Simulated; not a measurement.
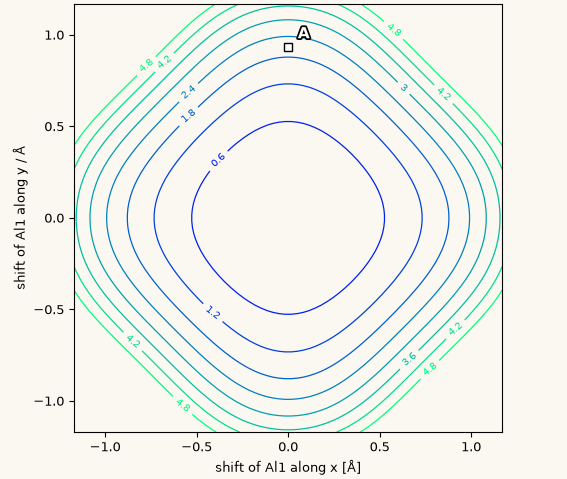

Al (Im-3m, No. 229; 8 atoms in the cell). One atom moved over a plane, all else fixed (x, y and z along the cube axes). Coordinates scanned: (1) shift of Al1 along x; (2) shift of Al1 along y. Nothing is relaxed (all other atoms fixed). The scan uses an 11 × 11 grid; 21 points were computed and 100 follow by symmetry. Energies are in eV per cell, from the lowest grid point. These are results of DFT PBEsol, scalar-relativistic, plane waves, PAW, not measurements. Settings: cutoff 420 eV, k-mesh 10×10×10, gaussian smearing 0.15 eV, no spin polarisation.

In the figure: contour lines labelled in eV (none above 4.8), the point A. Between grid points the surface is interpolated.

### Which way does the force act at A, and how strong is it?

A, at shift of Al1 along x = 0.000 Å, shift of Al1 along y = 0.936 Å, is not a stationary point. The computed force is 5.3 eV/Å in the plane, pointing down in the picture (components 0.0 and −5.3 eV/Å).

PAW datasets: the set soft_1.

The run behind this (8 atoms in its input) took 71 s on 4 threads of AMD EPYC 9R45 (Zen 5). Command: `dft run input.yaml --threads 4 --pin off --max-ram 8192MiB --backend cpu --events-out ev --progress --plain --runs-dir out`. The host was shared, and the program was a development build.
